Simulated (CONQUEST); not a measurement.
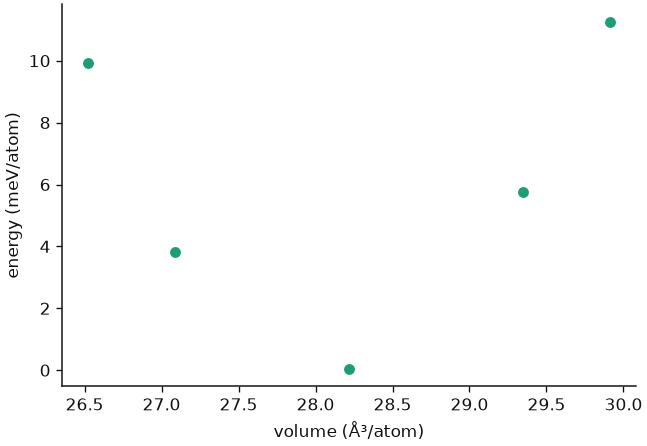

The plot gives the computed energy against volume for NaBi, space group P4/mmm (No. 123).

Cell as given: a = 3.405 Å, b = 3.405 Å, c = 4.867 Å, α = 90.00°, β = 90.00°, γ = 90.00°; 2 atoms.

Calculation (CONQUEST 1.3): DFT in numerical atomic orbitals with pseudopotentials, no spin polarisation; energies at scaled volumes of the given cell, shape and fractions fixed, counted from the fit's minimum, third-order Birch-Murnaghan fit. Level: PBEsol.

k mesh 8×8×6; occupations Fermi–Dirac; smearing width 0.05 eV; potentials PseudoDojo NC PBEsol; program settings basis DZP, grid points 32,32,48.

The points at volume 27.65 Å³/atom and 28.78 Å³/atom are left out of the plot. What values does the calculation give there?

```
volume (Å³/atom)  energy (meV/atom)
           27.65               0.49
           28.78               2.06
```

Note: spin-orbit coupling left out, heavy elements; shape and atomic fractions are frozen while scaling, which makes layered, chain and framework solids too stiff.

The PBEsol equation of state behind this took 11 min of wall time on one thread of Intel Xeon Platinum 8259CL (Skylake/Cascade Lake). The host was shared with other jobs.
